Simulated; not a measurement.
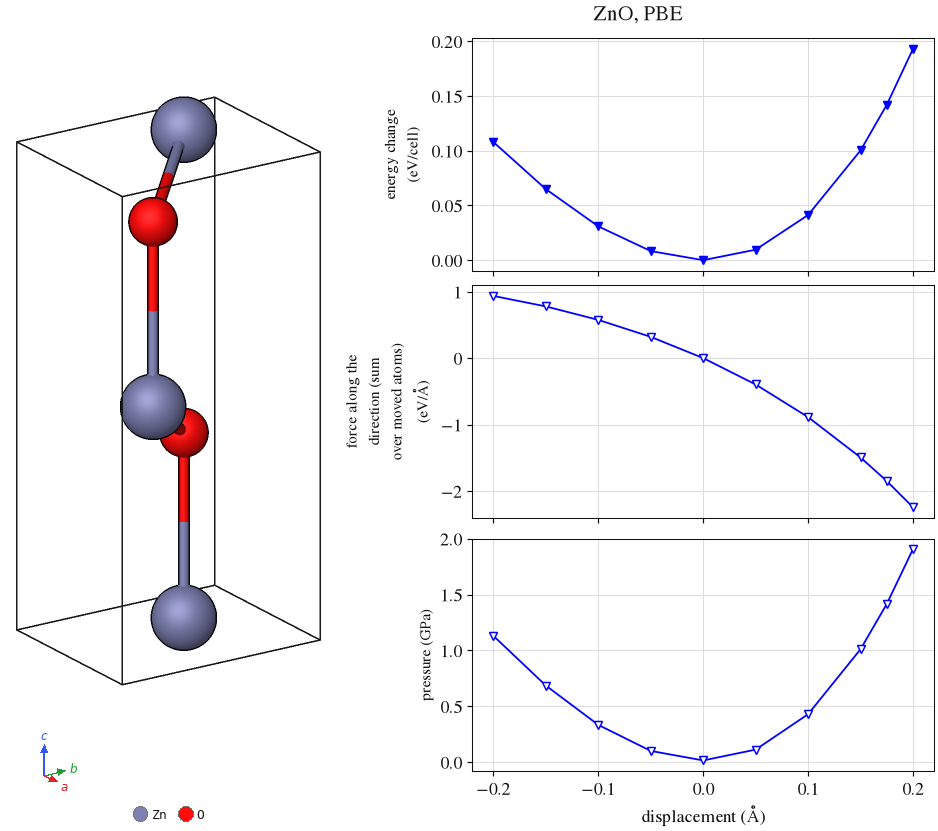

The plot gives the computed energy change, force along the direction (sum over moved atoms) and pressure against displacement for ZnO, space group P6_3mc (No. 186). The cell is drawn beside the plot.

Starting cell:
```yaml
crystal:
  lattice:
    - [3.27948, 0.00000, 0.00000]
    - [-1.63974, 2.84011, 0.00000]
    - [0.00000, 0.00000, 5.29313]
  atoms:
    - { symbol: Zn, position: [0.33333, 0.66667, 0.00150] }
    - { symbol: Zn, position: [0.66667, 0.33333, 0.50150] }
    - { symbol: O, position: [0.33333, 0.66667, 0.38060] }
    - { symbol: O, position: [0.66667, 0.33333, 0.88060] }
```

Calculation: one atom of a crystal moved along a line, all else fixed, by plane-wave density functional theory with PAW datasets, free energies less that of the undisturbed cell, pressure positive in compression; scalar-relativistic. Level: PBE, no spin polarisation.

```
       setting                              value
   wave cutoff                             420 eV
        k mesh                            12×12×6
   occupations                           Gaussian
smearing width                            0.05 eV
       k shift             (0, 0, 0) (mesh steps)
         start                            relaxed
    moved atom                                  3
     direction  (0, 1, 0) (Cartesian unit vector)
```

Question: Is the starting structure at a minimum along this coordinate?

Answer: Yes: the energy rises on both sides of the starting structure, which is therefore a minimum along this path.

Question: How does the force along the direction (sum over moved atoms) vary with displacement?

Answer: It falls from 0.94 eV/Å at displacement −0.200 Å to −2.24 eV/Å at 0.200 Å, and changes sign near 0.000 Å.

The computed values:

```json
{"displacement (Å)": "-0.200", "energy change (eV/cell)": "0.1079", "force along the direction (sum over moved atoms) (eV/Å)": "0.94", "pressure (GPa)": "1.130"}
{"displacement (Å)": "-0.150", "energy change (eV/cell)": "0.0649", "force along the direction (sum over moved atoms) (eV/Å)": "0.78", "pressure (GPa)": "0.685"}
{"displacement (Å)": "-0.100", "energy change (eV/cell)": "0.0309", "force along the direction (sum over moved atoms) (eV/Å)": "0.57", "pressure (GPa)": "0.333"}
{"displacement (Å)": "-0.050", "energy change (eV/cell)": "0.0083", "force along the direction (sum over moved atoms) (eV/Å)": "0.32", "pressure (GPa)": "0.100"}
{"displacement (Å)": "0.000", "energy change (eV/cell)": "0.0000", "force along the direction (sum over moved atoms) (eV/Å)": "0.00", "pressure (GPa)": "0.015"}
{"displacement (Å)": "0.050", "energy change (eV/cell)": "0.0096", "force along the direction (sum over moved atoms) (eV/Å)": "-0.40", "pressure (GPa)": "0.112"}
{"displacement (Å)": "0.100", "energy change (eV/cell)": "0.0413", "force along the direction (sum over moved atoms) (eV/Å)": "-0.89", "pressure (GPa)": "0.429"}
{"displacement (Å)": "0.150", "energy change (eV/cell)": "0.1003", "force along the direction (sum over moved atoms) (eV/Å)": "-1.50", "pressure (GPa)": "1.011"}
{"displacement (Å)": "0.175", "energy change (eV/cell)": "0.1420", "force along the direction (sum over moved atoms) (eV/Å)": "-1.85", "pressure (GPa)": "1.416"}
{"displacement (Å)": "0.200", "energy change (eV/cell)": "0.1931", "force along the direction (sum over moved atoms) (eV/Å)": "-2.24", "pressure (GPa)": "1.907"}
```

Timing: 10 of the runs behind this (PBE single point; inputs of 4 atoms) took 5.9 to 21 s of wall time each (median 19 s), on one thread of Intel Xeon Platinum 8488C (Sapphire Rapids). Launch command: `dft run input.yaml --threads 1 --pin off --max-ram 2560MiB --backend cpu --events-out ev --progress --plain --runs-dir out`. The hosts were shared, and the program was a development build.
